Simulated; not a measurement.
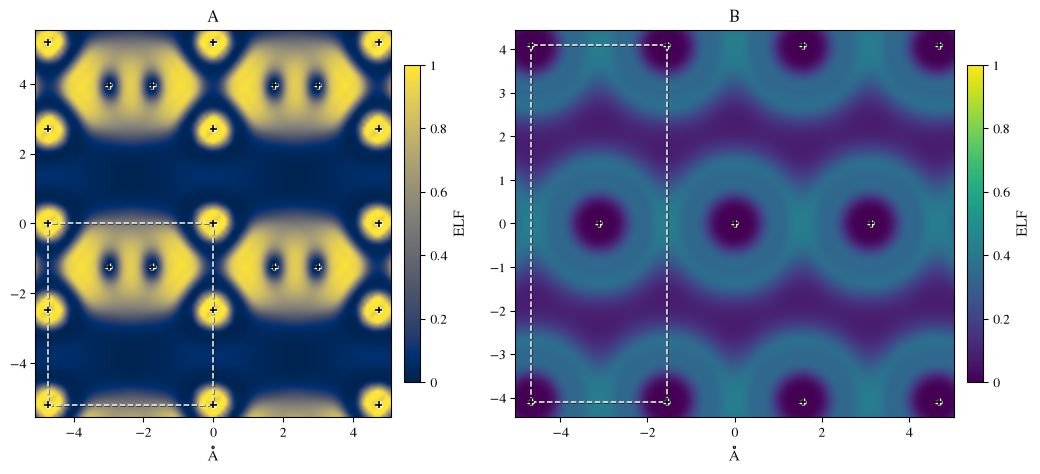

The electron localisation function of 2 systems, each on a plane through atoms (crosses mark nuclei in the plane).

Method: DFT LDA, scalar-relativistic, plane waves, PAW.

System 1: Sn, the (110) plane of the conventional cell. Space group I4₁/amd.

```
Sn
1.0
     5.78865    0.00000    0.00000
     0.00000    5.78865    0.00000
     0.00000    0.00000    3.12287
Sn
4
Direct
  0.00000 0.00000 0.00000
  0.50000 0.50000 0.50000
  0.00000 0.50000 0.25000
  0.50000 0.00000 0.75000
```

System 2: LiC, the (100) plane of the conventional cell. Space group Immm.

```
CELL_PARAMETERS angstrom
3.50207 0.00000 0.00000
0.00000 4.74093 0.00000
0.00000 0.00000 5.19239
ATOMIC_POSITIONS crystal
Li 0.00000 0.50000 0.23875
Li 0.50000 0.00000 0.73875
Li 0.50000 0.00000 0.26125
Li 0.00000 0.50000 0.76125
C 0.00000 0.13170 0.00000
C 0.50000 0.63170 0.50000
C 0.00000 0.86830 0.00000
C 0.50000 0.36830 0.50000
```

Q: Which map belongs to which system?

A: Panel A is system 2, LiC: the plane holds Li and C. C–C (1.25 Å): the ELF peaks at about 0.90 between the atoms. Panel B is system 1, Sn: the plane holds Sn. Sn–Sn (3.12 Å): the ELF is about 0.45 at the midpoint.

Run times: of two timed runs behind this (LDA cell relaxation; inputs of 2 to 4 atoms), the shorter took 9.8 s of wall time and the longer 93 s, on 1 to 2 threads of Arm Neoverse V2. Launch command of the longer: `dft run input.yaml --threads 1 --pin off --max-ram 2560MiB --backend cpu --events-out ev --progress --plain --runs-dir out`. The hosts were shared, and the program was a development build.
